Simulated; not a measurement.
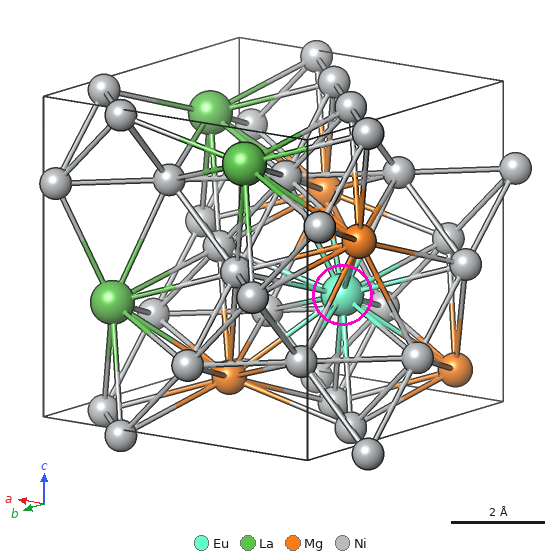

Drawn in the ball-and-stick manner and seen from a general direction. The supercell is outlined; an atom on or near a face, edge or corner is repeated at each equivalent position. The host is LaMgNi₄, in a cell of 24 sites, and the cell is neutral. A ring marks the defect's site.

Q: Describe the defect.

A: Europium on a lanthanum site (a substitutional impurity). It is bonded to twelve Ni and four Mg (about 3.0 Å to Ni, 3.0 Å to Mg).

The atoms were relaxed in the host's cell with DFT PBE, scalar-relativistic, plane waves, PAW.

The PBE relaxation behind this (24 atoms in its input) took 1.8 min of wall time on 8 threads of Arm Neoverse V1, with a peak memory of 3 GiB. The machine was shared, so the time is rough. The program was a development build.
